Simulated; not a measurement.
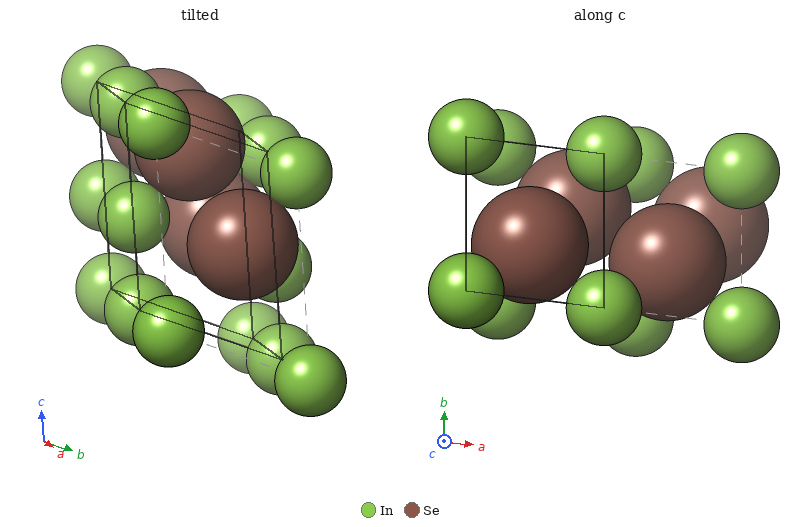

View slightly off an axis and along the c axis, drawn as a space-filling model. Shown are 2×1×1 repeats of the unit cell, one of them outlined in solid lines.

InSe, a = 4.11 Å, b = 4.56 Å, c = 6.22 Å, α = 109.44°, β = 109.28°, γ = 90.00°.

Setup: DFT PBEsol, scalar-relativistic, plane waves, PAW; an energy cutoff of 420 eV, k-points about 0.25 Å⁻¹ apart, Gaussian smearing of 0.05 eV, no spin polarisation.

**What is the electronic character?**

A semiconductor at this level, with a gap of 0.68 eV on the k-mesh (the true edges may lie between mesh points, so the gap can be somewhat smaller).

**State the hydrostatic pressure.**

The computed pressure is -0.1 GPa, close to zero.

The structure was taken from a structure as deposited in the Crystallography Open Database. The cell was then strained or its atoms displaced on purpose. It was run through an electronic-structure code as a DFT input.

The PBEsol single point behind this (4 atoms in its input) needed 33 s on one thread of Intel Xeon at 2.7 GHz, with a peak memory of 0.59 GiB. The host was shared, so the time is rough. The program was a development build.
